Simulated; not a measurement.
Ga (Cmcm, No. 63): the end point of a relaxation with DFT r2SCAN, scalar-relativistic, plane waves, PAW.

```cif
data_structure
_symmetry_space_group_name_H-M 'Cmcm'
_symmetry_Int_Tables_number 63
_cell_length_a 7.6051
_cell_length_b 4.6024
_cell_length_c 4.5809
_cell_angle_alpha 90.000
_cell_angle_beta 90.000
_cell_angle_gamma 90.000
_cell_volume 160.34
loop_
_atom_site_label
_atom_site_type_symbol
_atom_site_symmetry_multiplicity
_atom_site_Wyckoff_symbol
_atom_site_fract_x
_atom_site_fract_y
_atom_site_fract_z
_atom_site_occupancy
Ga1 Ga 8 g 0.66320 0.66701 0.25000 1
```

**What will a projected-potential map along [001] show? Computed as the sum of neutral-atom potentials (tabulated electron scattering factors, B = 0.3 Å²) projected along the beam and smoothed by 0.25 Å; brighter is more positive. The display is stretched by a gamma of 0.6; percentages refer to the linear signal.**

The columns repeat on a centred rectangular net of 4.60 × 7.61 Å (plane group c2mm). All columns are alike (Ga). The shortest distance between visible columns is 1.53 Å in projection. Along the beam the structure repeats every 4.58 Å (by the cell; the image doesn't show it).

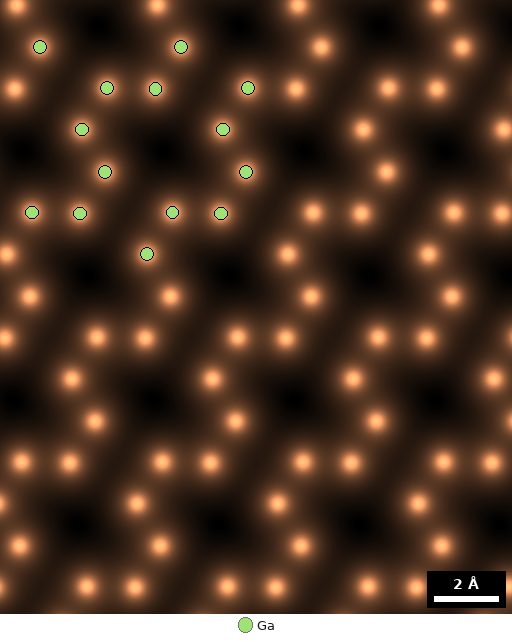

The simulated image, with the columns of the model marked in one corner.

**What mean inner potential do neutral atoms give for this crystal?**

About 17 V (the sum of the forward scattering factors over the cell volume; bonding usually lowers the true value).

Cost: the r2SCAN cell relaxation behind this (4 atoms in its input) took 4.7 min on one thread (processor not recorded). The program was a development build.
